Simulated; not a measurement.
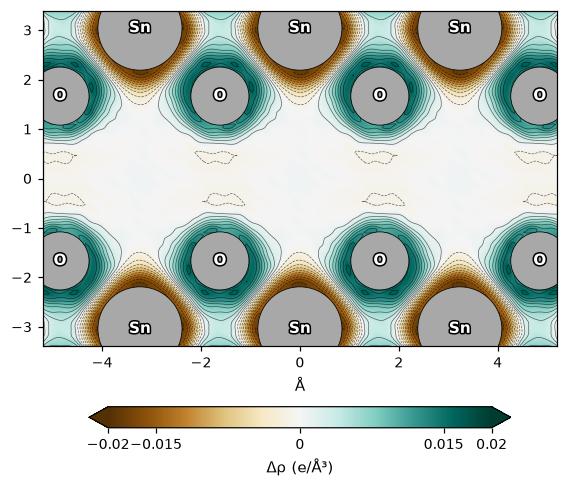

SnO2. Difference of the valence pseudo-densities of two functionals at the same geometry, on the (011) plane of the calculation cell: r2SCAN0 less B3LYP.

Space group R-3m; a structure from a database of computed crystals, not necessarily the ambient phase.

Both computed with an electronic-structure code (plane waves, PAW), on the same k-point mesh. Grey discs cover the atomic cores.

Question: What does the difference map show?

Answer: Against B3LYP, r2SCAN0 gives less density around Sn (−0.012 e/Å³ on average at 1.0 Å from the nucleus) and more density around O (+0.014 e/Å³ on average at 0.7 Å from the nucleus).

Cost: of two timed runs behind this (inputs of 3 atoms), the shorter took 41 s of wall time and the longer 99 s, on one NVIDIA H100 GPU, with 2 threads of AMD EPYC 7R13 (Zen 3). The hosts were shared, and the program was a development build.
